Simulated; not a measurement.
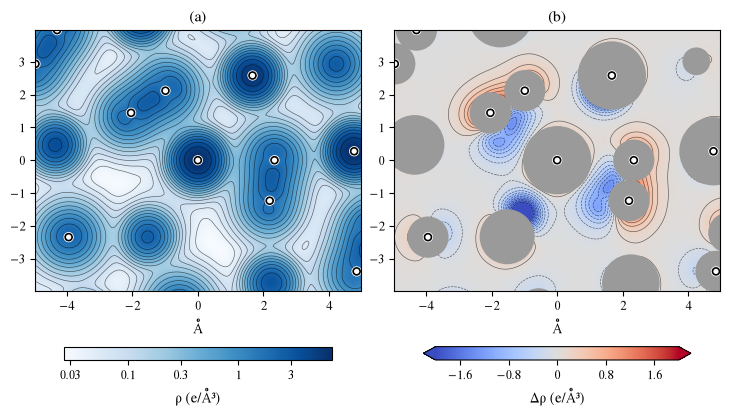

A point defect in CaC2, in a 48-site supercell (relaxed): (a) valence pseudo-density and (b) its difference from the perfect crystal, on a plane through the defect site (centre) and two of its neighbours; periodic copies of the defect may show near the edges. Circles mark nuclei; grey discs cover the cores in (b).

Host space group C2/m; k mesh 2×2×1, Gaussian smearing of 0.05 eV; spin-polarised. The host cell comes from a database of computed structures, not from a measurement. Periodic copies of the defect are only 8.1 Å apart, so its states may overlap. The defect started at one place with small seeded moments; other sites and spin states weren't tried.

The calculation used DFT PBE, scalar-relativistic, plane waves, PAW.

Which defect is it: a carbon vacancy, interstitial Ca or interstitial H?

Interstitial Ca: the cell holds an extra atom off the host sites. Counted by group (filled d shells left out), the cell holds 2 valence electrons more than the perfect one, and no moment.

Run times: 3.8 min (neutral defect) and 11 s (perfect supercell), on 4 threads of Arm Neoverse V1, with other jobs on the host.
